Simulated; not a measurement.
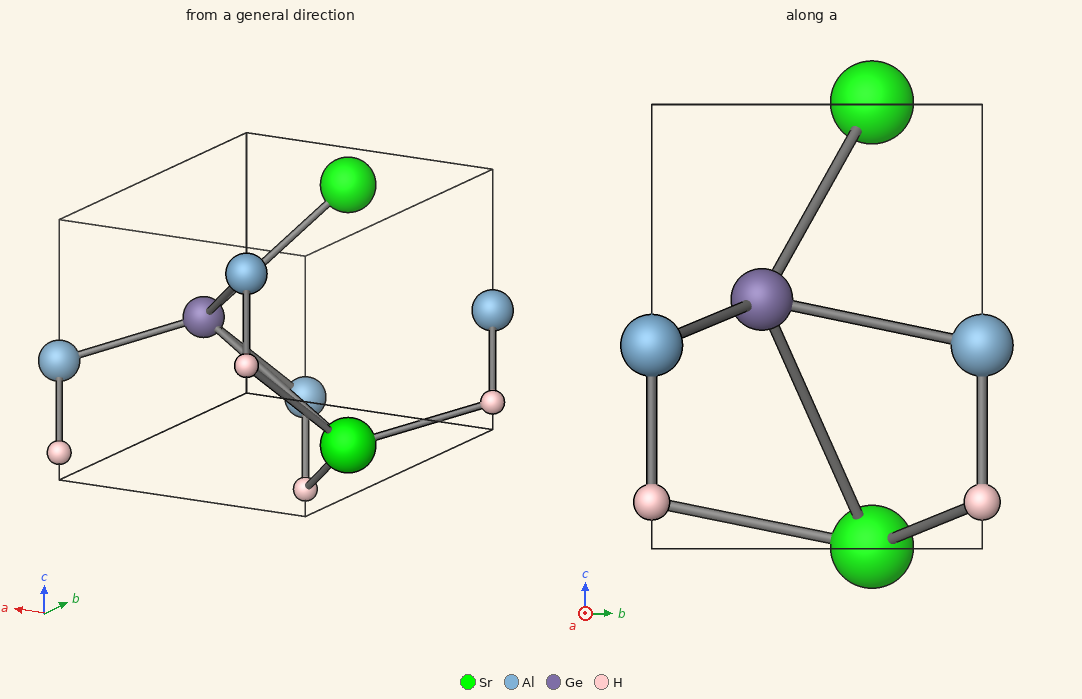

We look at a ball-and-stick model of the crystal from a general direction and along the a axis. The edges of the conventional unit cell are marked.

Lattice: a = 4.266 Å, b = 4.266 Å, c = 4.967 Å, α = 90.00°, β = 90.00°, γ = 120.00°.

Determine the stoichiometry.

Answer. SrAlGeH. The cell holds 1 Sr, 1 Al, 1 Ge, 1 H, counting shared atoms by their share.

Give the space group.

Answer. P3m1 (No. 156), with Sr on 1b, Al on 1a, Ge on 1c and H on 1a.

What kind of network do the bonds form?

Answer. With all bonds counted the structure is a three-dimensional framework. Leaving out the bonds to Sr, what remains is AlGeH layers parallel to (001).

The structure comes from a structure listed in the Materials Project. Earlier steps of the study may have refined or changed the cell and positions. A calculation with the program used it as input.

Timing: a run of the PBE single point behind this (4 atoms in its input) needed 0.79 s of wall time on 4 threads of Intel Xeon 6975P-C (Granite Rapids), with a peak memory of 0.44 GiB. The host was shared, and the program was a development build.
